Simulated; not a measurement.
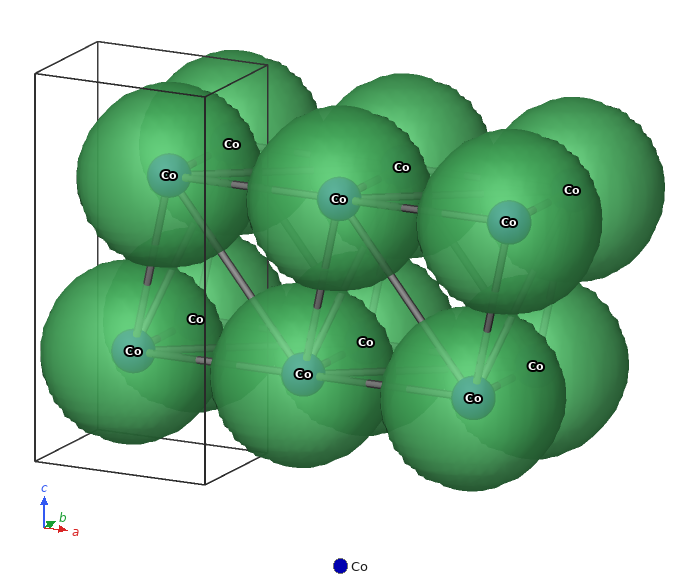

*Co. Isosurface of the valence charge density (pseudo) at 0.6 e/Å³ (green), seen slightly off an axis. Sticks mark near contacts.*

Space group P6₃/mmc; a cell that goes back to a database of computed crystals (as listed there, or changed since), not necessarily the ambient phase; computed pressure about 16 GPa in this cell; spin-polarised.

Theory: Kohn-Sham DFT of a periodic cell, PBE0, built-in PAW.

In a PAW calculation such maps are meaningful between the atoms, not at the nuclei.

Input

```
crystal:
  lattice:
    - [2.4215367659, 0.0, 0.0]
    - [-1.210768383, 2.0971123555, 0.0]
    - [0.0, 0.0, 3.9390568819]
  atoms:
    - { symbol: Co, position: [0.6666666667, 0.3333333333, 0.75], spin: 2.0 }
    - { symbol: Co, position: [0.3333333333, 0.6666666667, 0.25], spin: 2.0 }
hamiltonian:
  xc: pbe0
  pseudopotentials: { kind: paw }
magnetization:
  spin_polarized: true
kpoints:
  mp_grid: { grid: [8, 8, 4] }
scf:
  occupations: { method: fermi_dirac, width: 0.05 }
output:
  forces: true
  stress: true
  eigenvalues: true
  write_density: true
  write_potential: true
  elf: true
  volumetric_format: npy
```

Below, planes, directions and counts refer to the conventional cell (a = 2.42 Å, b = 2.42 Å, c = 3.94 Å, α = 90.00°, β = 90.00°, γ = 120.00°).

**Which contacts does the surface bridge?**

At this value the density breaks into separate islands; it holds about 85 % of the electrons treated as valence (semicore included). It bridges none of the near contacts. It is pinched off along the shortest Co–Co (2.42 Å) contacts. On the grid the lowest density along these lines, outside the cores, is 0.39 e/Å³ (Co–Co, 2.42 Å).

**Does the calculation give a band gap?**

It is metallic or semimetallic at this level of theory: no gap opens.

Run time: the PBE0 single point behind this (2 atoms in its input) took 52 s of wall time on one NVIDIA H100 GPU, with 2 threads of AMD EPYC 7R13 (Zen 3). The host was shared, so the time is rough. The program was a development build.
